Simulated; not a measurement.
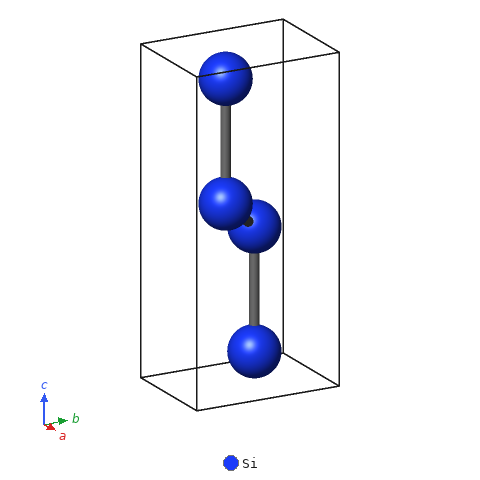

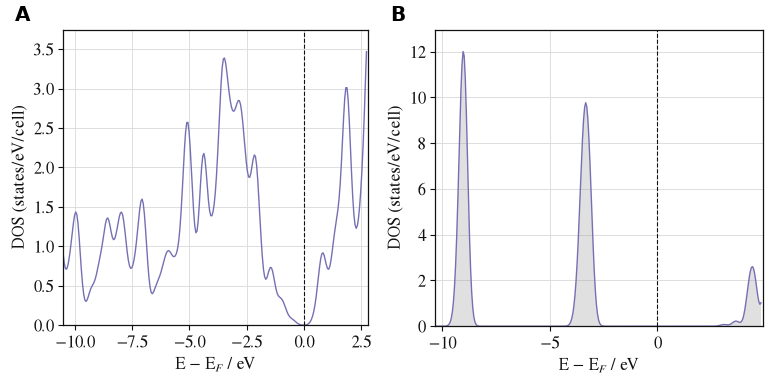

The first picture shows a structure, the second two computed total densities of states of different materials (energies from the Fermi level, put mid-gap where there is a gap; curves built from the levels of the k mesh are broadened by Gaussians of 0.3 to 0.4 eV). The structure was calculated with DFT, r2SCANh, plane waves, PAW, no spin polarisation.

Q: Which plot belongs to the structure shown?

A: A. The structure is Si, space group P6_3/mmc (No. 194), 4 atoms in the cell, and the calculation gives a gap of 1.0 eV. The other plot: B is CsCl, space group I4/mmm (No. 139), 2 atoms in the cell, uniaxial (z) strain −0.7% (HSE06, gap 6.2 eV).

Of two timed runs behind this, the shorter took 26 s of wall time and the longer 68 s, on 2 to 4 threads of Arm Neoverse V2 or Intel Xeon Platinum 8259CL (Skylake/Cascade Lake). Shared hosts; development build.
